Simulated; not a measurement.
## InP: 6 runs along one coordinate

System: InP (2 atoms in the cell).
Method: DFT PBE, scalar-relativistic, plane waves, PAW, no spin polarisation.

The 6 runs differ only in the geometry, by a shift of atoms along one path in a fixed cell. The shift s is measured from run 4: P2 moves along the Cartesian direction (−0.71, −0.71, 0.00). The structure derives from an entry of the Crystallography Open Database.

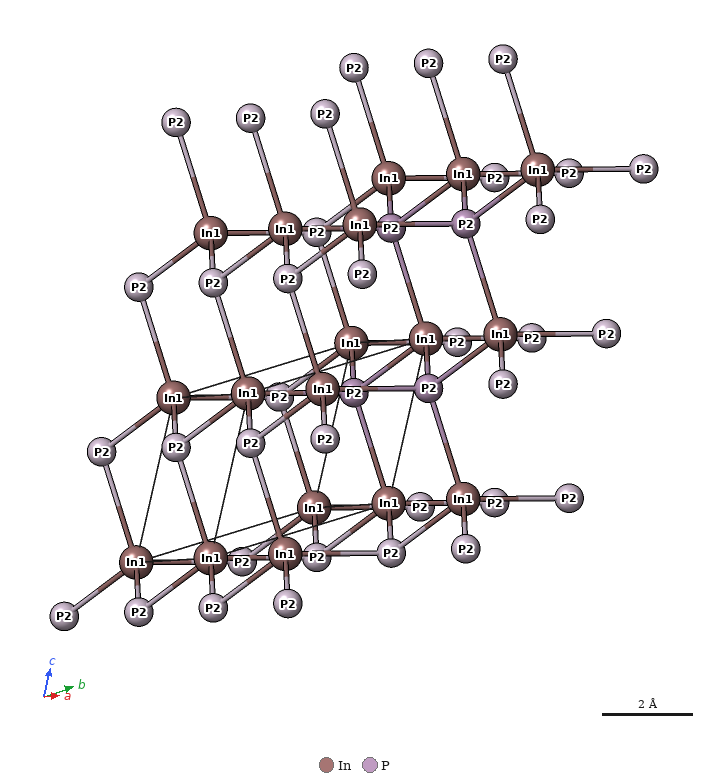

Figure 1. The structure of run 4 (ball-and-stick view of the cell of the calculation, repeated 2 × 1 × 2, seen at an oblique angle; neighbours outside the cell are drawn fainter; atoms are numbered from 1 in the order of the input).

## Input of run 4
```yaml
crystal:
  lattice:
    - [0.0, 2.9800342081, 2.9800342081]
    - [2.9800342081, 0.0, 2.9800342081]
    - [2.9800342081, 2.9800342081, 0.0]
  atoms:
    - { symbol: In, position: [0.0, 0.0, 0.0] }
    - { symbol: P, position: [0.75, 0.75, 0.7618640715] }
basis:
  ecutwfc: 420
kpoints:
  mp_grid: { grid: [10, 10, 10] }
hamiltonian:
  xc: pbe
scf:
  occupations: { method: gaussian, width: 0.05 }
output:
  forces: true
  stress: true
  eigenvalues: true
```

Command:
```bash
dft run input.yaml --threads 1 --pin off --max-ram 2560MiB --backend cpu --events-out ev --progress --plain --runs-dir out
```

Run 2 differs from it as follows:
```diff
-    - { symbol: P, position: [0.75, 0.75, 0.7618640715] }
+    - { symbol: P, position: [0.75, 0.75, 0.7796601789] }
```

## Results, with one run withheld

| run | shift s of P2 (Å) | free energy per atom, from the lowest run given (meV) | pressure (GPa) | gap on the mesh (eV) | force along the path (eV/Å) |
| --- | --- | --- | --- | --- | --- |
| 1 | −0.1000 | 39.86 | 0.47 | 0.22 | 1.101 |
| 2 | −0.0750 | ? | ? | ? | ? |
| 3 | −0.0250 | 9.06 | 0.10 | 0.32 | 0.545 |
| 4 | 0.0000 | 3.39 | 0.03 | 0.35 | 0.362 |
| 5 | 0.0250 | 0.00 | −0.01 | 0.40 | 0.181 |
| 6 | 0.1500 | 17.02 | 0.20 | 0.28 | −0.728 |

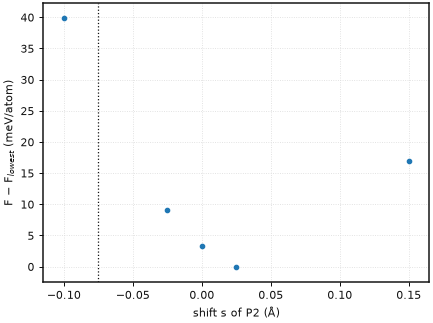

Figure 2. Free energy per atom of the runs given; the dotted line marks run 2.

Estimate the energy of run 2 from the others.

A cubic polynomial in the coordinate, fitted to the 5 runs given, misses them by under 0.01 meV per atom. With x = s − 0.0100, it reads F = 1.76 − 144.64 x + 1824.1 x² − 88.682 x³ (meV per atom). At run 2 it gives 27.29 meV per atom, and the run itself gives 27.27. The slope of the fit gives a force −dF/ds of 0.913 eV/Å along the path (summed over the atoms that move), and the printed forces give 0.913 eV/Å. The fit has its minimum at s = 0.0498 Å. The gap on the mesh lies between 0.22 eV (run 1) and 0.40 eV (run 5); run 2 has 0.25 eV. These are gaps of this functional on this mesh, which can miss the band edges; they aren't the measured gap.

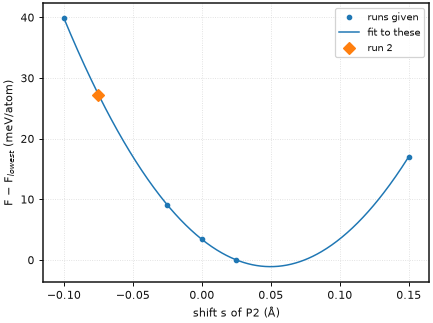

Figure 3. The fit and the withheld run.

## Output, shortened to warnings, some set-up lines, iterations and results (run 2)
```
Basis set: ecut = 420 eV, 1037 PW (Γ), exchange–correlation on 60×60×60 points (8 copies of the dense FFT grid, shifted against one another)
Symmetry: 2 space group operations
k-points: 282 of 1000 (time reversal used)
Initial density: superposition of atomic densities (neutral atoms: chi_scale 0, normalization atom), corrected by the library's trained network
[...]
SCF iter   1: F=—  HF=-6353.953804 eV  |F-HF|=—  |Δ(HF+E_count)|=         —  Δρ=1.95e-3  dr2=4.41e-3  ethr=1.77e-3  ⟨swp⟩=6.4  Hψ=24497  notcnv=0
SCF iter   2: F=—  HF=-6353.951663 eV  |F-HF|=—  |Δ(HF+E_count)|=   2.14e-3  Δρ=1.16e-3  dr2=7.38e-4  ethr=2.45e-5  ⟨swp⟩=2.0  Hψ=9228  notcnv=0
SCF iter   3: F=—  HF=-6353.951478 eV  |F-HF|=—  |Δ(HF+E_count)|=   1.85e-4  Δρ=3.48e-4  dr2=7.03e-5  ethr=4.10e-6  ⟨swp⟩=2.0  Hψ=6196  notcnv=0
SCF iter   4: F=—  HF=-6353.951530 eV  |F-HF|=—  |Δ(HF+E_count)|=   5.20e-5  Δρ=1.08e-4  dr2=5.00e-6  ethr=3.91e-7  ⟨swp⟩=2.0  Hψ=6177  notcnv=0
SCF iter   5: F=—  HF=-6353.951534 eV  |F-HF|=—  |Δ(HF+E_count)|=   4.01e-6  Δρ=6.03e-5  dr2=1.96e-6  ethr=2.78e-8  ⟨swp⟩=2.0  Hψ=6216  notcnv=0
SCF iter   6: F=-6353.951533 eV  HF=-6353.951533 eV  |F-HF|=1.28e-10  |Δ(HF+E_count)|=   3.18e-7  Δρ=5.34e-6  dr2=1.49e-8  ethr=5.56e-10  ⟨swp⟩=5.0  Hψ=20535  notcnv=0
SCF 1 converged in 6 iterations: F = -6353.951533 eV  dr2 = 1.49e-8
SCF converged after 6 iterations
Free energy (F): -6353.951533 eV
Harris-Foulkes:  -6353.951533 eV  (|F-HF|=1.28e-10)
Internal energy: -6353.951533 eV  (E = F + TS)
E sigma→0 (E₀):  -6353.951533 eV
Entropy (-TS):   -0.000000 eV (-0.000 meV/atom)
Fermi energy:    6.697491 eV
--- Per-component energies (eV) ---
  E_band       = -61.496997
  E_kinetic    = 312.267776
  E_local      = -1429.331318  (includes V_loc(G=0)·N_el)
  E_nonlocal   = 401.305581
  E_hartree    = 562.775499
  E_xc         = -276.038301
  E_vxc        = -159.108072  (∫ρ·V_xc dr)
  E_paw        = -4725.092601  (= ΣΔE_a)
  E_vpaw       = -312.184383  (= ΣTr[D̂ρ^β])
  E_aug_tail   = 0.000028  (compensation charges beyond the density's cutoff)
  E_ewald      = -1199.838197
  E_smearing   = -0.000000  (= −TS)
  E_closure    = -0.000000  (closes the sum)
  Σ components = -6353.951533   (vs F -6353.951533, Δ=0.00e0)
--- Forces (eV/Å), atoms counted from 1 ---
  atom   1  In     0.64588087     0.64588087     0.17063794
  atom   2  P     -0.64590112    -0.64590112    -0.17062641
  max |Σ_I F_I| component: 2.03e-5 eV/Å
--- Stress (GPa, compression-positive) ---
        0.242073       0.455042       1.856680
        0.455042       0.242073       1.856680
        1.856680       1.856680       0.478496
  P = ⅓ Tr σ = 0.3209 GPa (3.209 kbar)
```

Time and hardware: 6 timed runs behind this (PBE single point; inputs of 2 atoms) took 8 to 8.8 s of wall time each (median 8.2 s), on one thread of Intel Xeon 6975P-C (Granite Rapids). The hosts were shared, so the times are rough. The program was a development build.
